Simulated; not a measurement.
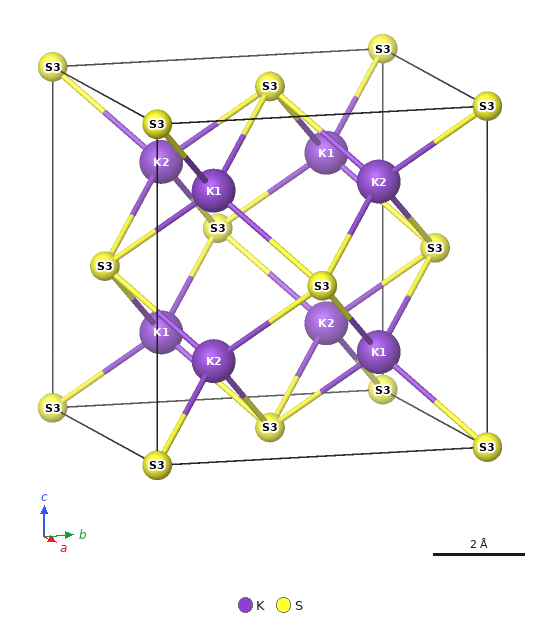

Figure 1. The input geometry (ball-and-stick view of the cell 4 times as large as that of the calculation, set on its symmetry axes, seen slightly off an axis; atoms are numbered from 1 in the order of the input). Near neighbours in the crystal (not all of them lie inside the picture): K has 4 S at 3.32 Å; S has 8 K at 3.32 Å.

Run report: K₂S, single-point calculation

- system: K₂S (Fm-3m, 3 atoms in the cell)
- method: DFT, PBEsol, all-electron LAPW, scalar-relativistic; levels at fixed fractional wave vectors of a strained or displaced cell, no spin polarisation

The structure derives from an entry of the Crystallography Open Database. It belongs to a series of runs on one base structure; here: under -2 GPa. Figures and captions count atoms from 1; the log counts them from 0 in places.

## What the program printed
```
LAPW: plane waves up to 5.874 Å⁻¹, error target 5.0e-4 eV per atom; small_component_spin mean_spin; S in spheres of 1.612 Å, 14 of its electrons in bands, Dirac shells []; K in spheres of 1.707 Å, 9 of its electrons in bands, Dirac shells [] (how accurate: hamiltonian.pseudopotentials.lapw.basis_error, Limitations)
Engine: dft, x86_64-unknown-linux-gnu
Pseudopotentials: kind: all_electron
Pseudopotential: K, LAPW, valence charge 9, lapw/all_electron/scalar/gaussian/K, Koelling and Harmon's equation, gaussian nucleus
Pseudopotential: S, LAPW, valence charge 14, lapw/all_electron/scalar/gaussian/S, Koelling and Harmon's equation, gaussian nucleus
Functional definition: PBEsol
  exchange = pbesol_x
  correlation = pbesol_c
davidson cushion auto → on  (no smearing: the cushion is to keep the highest requested band from converging to the state above it; pin scf.eigensolver.cushion to override)
Crystal: 3 atoms, lattice volume = 112.585 Å³
Basis set: ecut = 131.48030099177774 eV, 387 PW (Γ), exchange–correlation at level 2
Bands: 20, of which v1, the nominal top of the filled ones, is band 16 counted from 1 (15 counted from 0)
Symmetry: 48 space group operations
Space group: Fm-3m (ITA 225), of the structure as read, at distance tolerance 4.8e-5 Å
k-points: 16 of 216
Non-local potential: K, projectors of the file, none
Non-local potential: S, projectors of the file, none
Initial density: superposition of atomic densities (chi_scale 0.1, normalization cell, long waves kept (reshape's long-wave potential 0.00 eV rms))
Initial wavefunctions: plane waves of lowest kinetic energy (no species holds an atomic orbital)
Functional: x = pbesol(κ = 0.804, μ = 0.12345679012345678), c = pbesol(β = 0.046)
iter 1 solved again at ethr=9.03e-3 eV; its pass at ethr=1.00e-1 eV (dr2=2.89e0 eV) is discarded
SCF iter   1: F=—  HF=-43575.778443 eV  |F-HF|=—  |Δ(HF+E_count)|=         —  Δρ=2.66e-2  dr2=2.89e0  ethr=9.03e-3  ⟨swp⟩=2.1  Hψ=2173  notcnv=0
preconditioner: auto → none  [insulator: Δε(μ)=3.646 eV  Ē_g=13.944 eV  n_scr=14 (ndim 8)  ℏωp=15.7 eV  f_vac=0.000  ε∞_Penn≈2.3]
iter 2 solved again at ethr=2.38e-4 eV; its pass at ethr=9.03e-3 eV (dr2=7.63e-2 eV) is discarded
SCF iter   2: F=—  HF=-43574.621426 eV  |F-HF|=—  |Δ(HF+E_count)|=    1.16e0  Δρ=7.05e-3  dr2=7.61e-2  ethr=2.38e-4  ⟨swp⟩=2.9  Hψ=1845  notcnv=0
SCF iter   3: F=—  HF=-43574.406417 eV  |F-HF|=—  |Δ(HF+E_count)|=   2.15e-1  Δρ=4.49e-3  dr2=8.81e-2  ethr=2.38e-4  ⟨swp⟩=3.5  Hψ=1207  notcnv=0
SCF iter   4: F=—  HF=-43574.406279 eV  |F-HF|=—  |Δ(HF+E_count)|=         —  Δρ=6.40e-4  dr2=8.80e-4  ethr=2.38e-4  ⟨swp⟩=3.0  Hψ=1101  notcnv=0
the basis was enlarged: its passes take 430.2 KiB over the memory plan, 1 of 1 planned eigensolver slots
SCF iter   5: F=—  HF=-43574.405866 eV  |F-HF|=—  |Δ(HF+E_count)|=   4.13e-4  Δρ=1.24e-4  dr2=5.99e-5  ethr=2.75e-6  ⟨swp⟩=4.1  Hψ=1238  notcnv=0
SCF iter   6: F=—  HF=-43574.405953 eV  |F-HF|=—  |Δ(HF+E_count)|=   8.65e-5  Δρ=2.14e-5  dr2=1.57e-6  ethr=1.87e-7  ⟨swp⟩=4.3  Hψ=1252  notcnv=0
SCF iter   7: F=—  HF=-43574.405957 eV  |F-HF|=—  |Δ(HF+E_count)|=   4.45e-6  Δρ=2.69e-6  dr2=2.24e-8  ethr=4.92e-9  ⟨swp⟩=4.8  Hψ=1287  notcnv=0
SCF iter   8: F=—  HF=-43574.405957 eV  |F-HF|=—  |Δ(HF+E_count)|=   9.36e-8  Δρ=2.18e-7  dr2=6.73e-11  ethr=7.01e-11  ⟨swp⟩=5.1  Hψ=1356  notcnv=0  defer=1
SCF iter   9: F=-43574.405957 eV  HF=-43574.405957 eV  |F-HF|=2.91e-11  |Δ(HF+E_count)|=  2.04e-10  Δρ=1.22e-7  dr2=5.67e-11  ethr=3.38e-12 (applied; sched 1.00e-12)  ⟨swp⟩=3.9  Hψ=1180  notcnv=0
SCF 1 converged in 9 iterations: F = -43574.405957 eV  dr2 = 5.67e-11
```

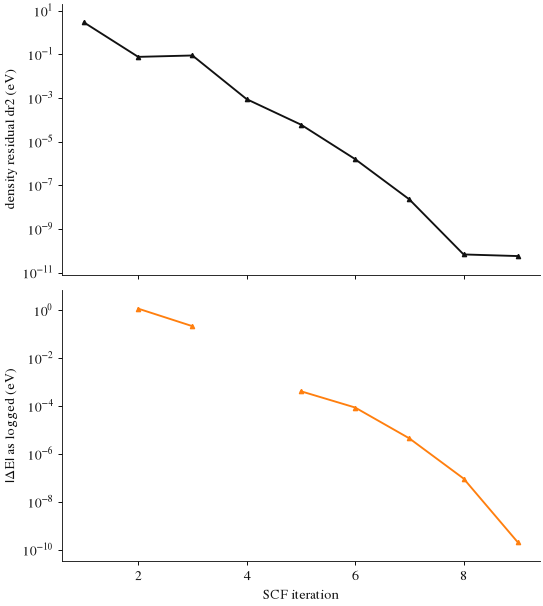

Figure 2. Convergence of the self-consistent field: density residual dr2 and size of the energy change against the SCF iteration. The residual falls almost steadily, with no more than small rises.

```
NSCF: frozen V_eff on 8 k-points
SCF converged after 9 iterations
Free energy (F): -43574.405957 eV
Harris-Foulkes:  -43574.405957 eV  (|F-HF|=2.91e-11)
Internal energy: -43574.405957 eV  (E = F + TS)
E sigma→0 (E₀):  -43574.405957 eV
Fermi energy:    2.291786 eV
--- Per-component energies (eV) ---
  E_band       = -1506.610713
  E_kinetic    = 43835.433026
  E_xc         = -2456.261041
  E_electrostatic = -84953.577942  (all electrons and nuclei)
  E_smearing   = -0.000000  (= −TS)
  E_closure    = 0.000000  (closes the sum)
  E_atoms      = -43564.693474  (free atoms, spherical and without spin; not in F)
  Σ components = -43574.405957   (vs F -43574.405957, Δ=0.00e0)
  Basis errors (estimates in eV, not in F): energy 1.9e-4 per atom: plane waves 1.6e-4 (9.3e-5 summed), levels above the bands 0.0e0, relativity 8.0e-9, radial functions 2.2e-5, core shells 7.5e-8; eigenvalues (radial functions only) 1.6e-6; not estimated: angular momenta, meshes, grids; target (lapw.basis_error) 5.0e-4; muffin-tin radii S 1.612 Å, K 1.707 Å
--- Forces (eV/Å), atoms counted from 1 ---
  atom   1  K      0.00000000    -0.00000000    -0.00000000
  atom   2  K      0.00000000    -0.00000000    -0.00000000
  atom   3  S     -0.00000000    -0.00000000     0.00000000
  max |Σ_I F_I| component: 1.85e-17 eV/Å
--- Stress (GPa, compression-positive) ---
       -1.967312       0.000000      -0.000000
        0.000000      -1.967312      -0.000000
       -0.000000      -0.000000      -1.967312
  P = ⅓ Tr σ = -1.9673 GPa (-19.673 kbar)
--- Band table (eV; the first three rows and the last of 16) ---
  k-point 0: bands = ["-200.0975", "-145.1564", "-145.1564", "-145.1564", "-26.9487", "-26.8931", "-10.5796", "-10.5796", "-10.5796", "-10.3980", "-10.3980", "-10.3980", "-7.2225", "2.1754", "2.1754", "2.1754", "4.3323", "7.6733", "7.6733", "9.3891"]
  k-point 1: bands = ["-200.0975", "-145.1564", "-145.1564", "-145.1564", "-26.9438", "-26.8975", "-10.5905", "-10.5905", "-10.5230", "-10.4812", "-10.3914", "-10.3914", "-7.1767", "1.9370", "2.2063", "2.2063", "5.0070", "7.3903", "7.8702", "9.1120"]
  k-point 2: bands = ["-200.0975", "-145.1564", "-145.1564", "-145.1564", "-26.9341", "-26.9064", "-10.6392", "-10.6120", "-10.6120", "-10.4074", "-10.3780", "-10.3780", "-7.0931", "1.6910", "2.2645", "2.2645", "5.8539", "7.2190", "7.8180", "8.3728"]
  k-point 15: bands = ["-200.0975", "-145.1564", "-145.1564", "-145.1564", "-26.9201", "-26.9201", "-10.6724", "-10.6221", "-10.5010", "-10.4994", "-10.3795", "-10.3771", "-7.0625", "1.8854", "2.0223", "2.2757", "6.0381", "7.5046", "7.8352", "8.4066"]
```

This output came from the following input.

## The input
```yaml
crystal:
  lattice:
    - [3.83251537261, 3.83251537261, 0.0]
    - [-3.83251537261, 3.83251537261, 0.0]
    - [0.0, 3.83251537261, 3.83251537261]
  atoms:
    - { symbol: K, position: [0.25, 0.75, 0.5] }
    - { symbol: K, position: [0.75, 0.25, 0.5] }
    - { symbol: S, position: [0.0, 0.0, 0.0] }
kpoints:
  mp_grid: { grid: [6, 6, 6] }
scf:
  occupations: { method: fixed }
  convergence: { dr2_threshold: 1.0e-10 }
hamiltonian:
  xc: pbesol
  pseudopotentials: { kind: all_electron, lapw: { basis_error: 0.0005 } }
output:
  forces: true
  stress: true
  eigenstates:
    kpoints:
      - [0.0, 0.0, 0.0]
      - [-0.5, 0.5, 0.0]
      - [-0.5, -0.5, -0.5]
      - [0.0, 0.0, -0.5]
      - [0.0, -0.5, -0.5]
      - [0.0, 0.5, 0.0]
      - [-0.5, 0.0, 0.0]
      - [-0.5, 0.0, -0.5]
  eigenvalues: true
```

Launched with:
```bash
dft run input.yaml --threads 1 --pin off --max-ram 3072MiB --backend cpu --events-out ev --progress --plain --runs-dir out
```

## Results in brief

- outcome: converged
- space group (tolerance 0.01 Å): Fm-3m (225)
- electrons in bands: 32
- free energy: −43574.4060 eV
- Fermi energy: 2.292 eV
- gap on the k-point mesh: 2.04 eV
- pressure: −1.97 GPa
- largest force (length of the vector): under 0.001 eV/Å
- hardware: 1 thread of Intel Xeon (Granite Rapids), 64 GiB of memory available, shared host
- wall time: 5.2 s (CPU time 3.4 s; the host was busy)
- peak memory: 0.3 GiB
